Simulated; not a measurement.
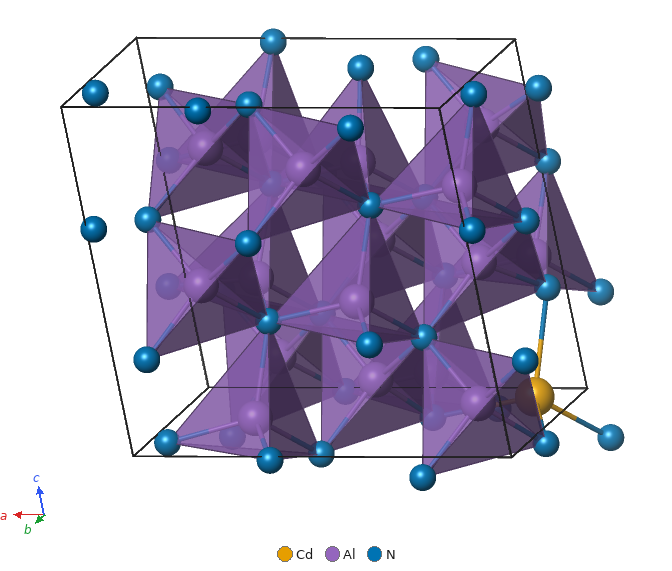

Drawn in the polyhedral manner and seen from a general direction. The edges of the simulation cell are marked. Some atoms of the next cells are drawn as well.

Chemical formula Al₁₇CdN₁₈. Space group R3m (No. 160), lattice rhombohedral (trigonal R). Cell content: 17 Al, 1 Cd, 18 N, that is 1 formula unit. The polyhedra are AlN4 tetrahedra; they share corners. Cd sits among four N in a tetrahedral arrangement. Al bonds to four N in a distorted tetrahedral arrangement. The coordination, counted out to bonding distance, is N 4. The bonds build a three-dimensional framework.

Starting structure: a structure listed in the Materials Project, repeated into a supercell with a point defect put in. The atoms were relaxed in a fixed cell with DFT PBEsol, scalar-relativistic, plane waves, PAW.

Run time: the PBEsol relaxation behind this (36 atoms in its input) took 14 s of wall time on 8 threads of Arm Neoverse N1, with a peak memory of 0.77 GiB. The host was shared, and the program was a development build.
